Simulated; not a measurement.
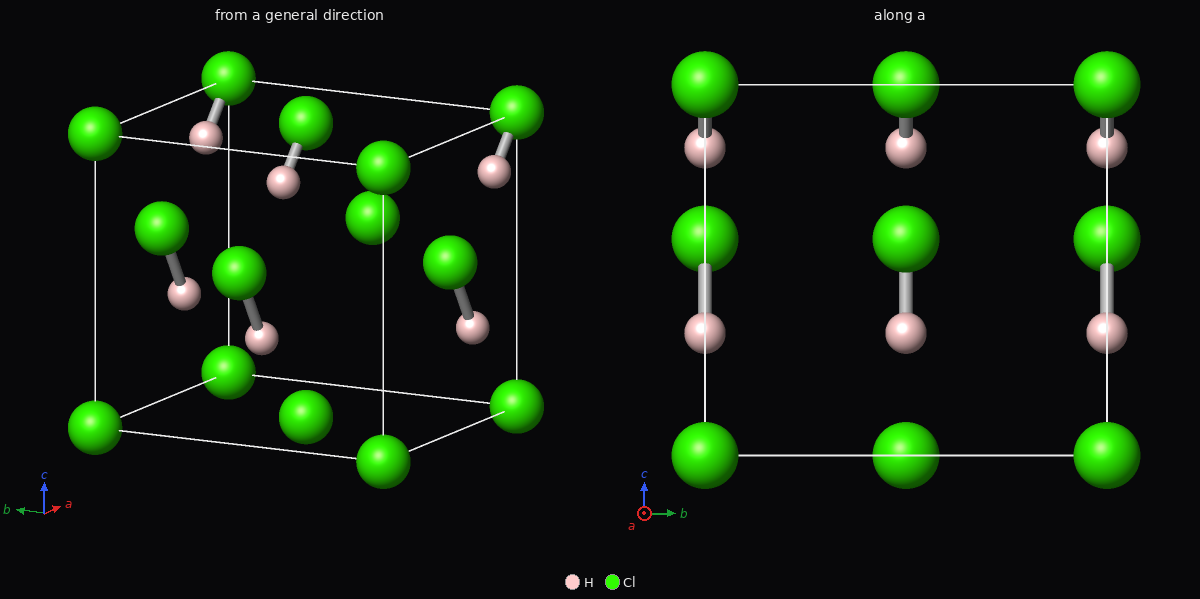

Shown here is a ball-and-stick view of the crystal, taken from a general direction and along the a axis. The conventional unit cell is drawn as a box.

Cell dimensions are a = 5.05 Å, b = 5.83 Å, c = 5.37 Å, α = 90.00°, β = 90.00°, γ = 90.00°.

Q: Read off the composition.

A: HCl. The cell holds 4 H, 4 Cl, counting shared atoms by their share.

Q: Give the crystal system and centring.

A: Base-centred monoclinic.

Q: What space-group symmetry does the structure have?

A: Cm (No. 8), with H on 2a, H on 2a, Cl on 2a and Cl on 2a.

The initial geometry was a structure as deposited in the Crystallography Open Database. The cell was then strained or its atoms displaced on purpose. It went into a calculation with the program.

At this level of theory the cell isn't at rest (force components up to 3.1 eV/Å), so its distances can differ from those at equilibrium, the more so the softer the solid.

Time and hardware: the LDA single point behind this (4 atoms in its input) took 4.8 s of wall time on one thread (processor not recorded). Launch command: `dft run input.yaml --threads 1 --pin off --max-ram 1228MiB --backend cpu --events-out ev --progress --plain --runs-dir out`. The program was a development build.
